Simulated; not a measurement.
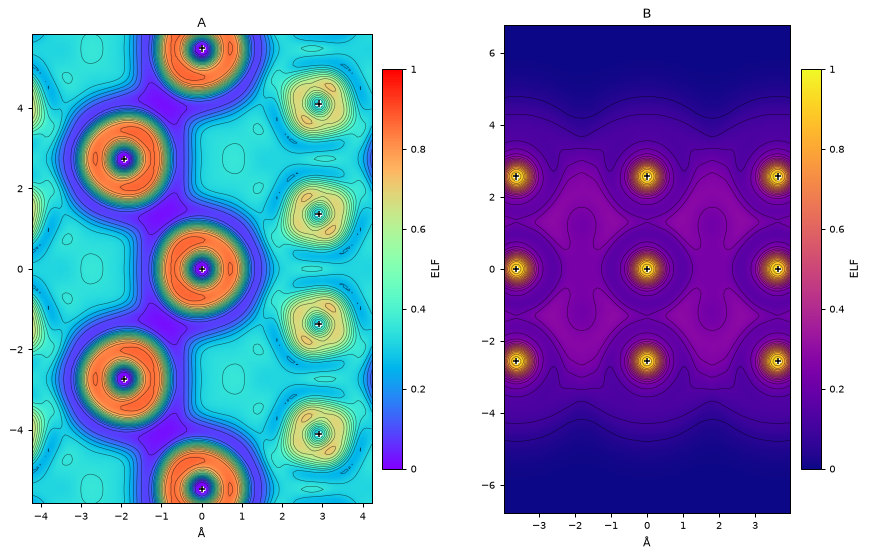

The ELF of 2 systems, each on a plane through atoms (crosses mark nuclei in the plane).

The calculation used an electronic-structure code, DFT PBE, scalar-relativistic, plane waves, PAW.

System 1: SrIr$_{2}$, the (110) plane of the conventional cell. Space group Fd-3m; computed without spin polarisation.

```cif
data_structure
_symmetry_space_group_name_H-M 'P 1'
_symmetry_Int_Tables_number 1
_cell_length_a 7.7456
_cell_length_b 7.7456
_cell_length_c 7.7456
_cell_angle_alpha 90.000
_cell_angle_beta 90.000
_cell_angle_gamma 90.000
_cell_volume 464.70
loop_
_atom_site_label
_atom_site_type_symbol
_atom_site_fract_x
_atom_site_fract_y
_atom_site_fract_z
_atom_site_occupancy
Sr1 Sr 0.50000 0.00000 0.00000 1
Sr2 Sr 0.00000 0.50000 0.00000 1
Sr3 Sr 0.00000 0.00000 0.50000 1
Sr4 Sr 0.50000 0.50000 0.50000 1
Sr5 Sr 0.75000 0.25000 0.25000 1
Sr6 Sr 0.25000 0.75000 0.25000 1
Sr7 Sr 0.25000 0.25000 0.75000 1
Sr8 Sr 0.75000 0.75000 0.75000 1
Ir1 Ir 0.12500 0.12500 0.12500 1
Ir2 Ir 0.62500 0.62500 0.12500 1
Ir3 Ir 0.62500 0.12500 0.62500 1
Ir4 Ir 0.12500 0.62500 0.62500 1
Ir5 Ir 0.12500 0.37500 0.37500 1
Ir6 Ir 0.62500 0.87500 0.37500 1
Ir7 Ir 0.62500 0.37500 0.87500 1
Ir8 Ir 0.12500 0.87500 0.87500 1
Ir9 Ir 0.37500 0.37500 0.12500 1
Ir10 Ir 0.87500 0.87500 0.12500 1
Ir11 Ir 0.87500 0.37500 0.62500 1
Ir12 Ir 0.37500 0.87500 0.62500 1
Ir13 Ir 0.37500 0.12500 0.37500 1
Ir14 Ir 0.87500 0.62500 0.37500 1
Ir15 Ir 0.87500 0.12500 0.87500 1
Ir16 Ir 0.37500 0.62500 0.87500 1
```

System 2: Cu (slab), the (100) plane of the calculation cell, a cut from vacuum to vacuum. Not relaxed (largest force component 0.4 eV/Å); computed without spin polarisation.

```xyz
5
Lattice="2.5666 0.0000 0.0000 0.0000 3.6297 0.0000 0.0000 0.0000 20.1332" Properties=species:S:1:pos:R:3 pbc="T T T"
Cu    1.2833    1.8149    7.5000
Cu    0.0000    0.0000    8.7833
Cu    1.2833    1.8149   10.0666
Cu    0.0000    0.0000   11.3499
Cu    1.2833    1.8149   12.6332
```

### Match each panel to its system.

Panel A is system 1, SrIr$_{2}$: the plane holds Sr and Ir. Ir–Ir (2.74 Å): the ELF is about 0.35 at the midpoint. Panel B is system 2, Cu: the plane holds Cu. Cu–Cu (2.57 Å): the ELF is about 0.20 at the midpoint: no localised pair shows between them.

Wall time of the runs: PBE cell relaxation (6 atoms), 27 s on 2 threads; PBE single point (5 atoms), 70 s on one thread. They ran on Arm Neoverse V2. Launch command of the longer: `dft run input.yaml --threads 1 --pin off --max-ram 2560MiB --backend cpu --events-out ev --progress --plain --runs-dir out`. This isn't a like-for-like benchmark. The hosts were shared with other jobs. The program was a development build.
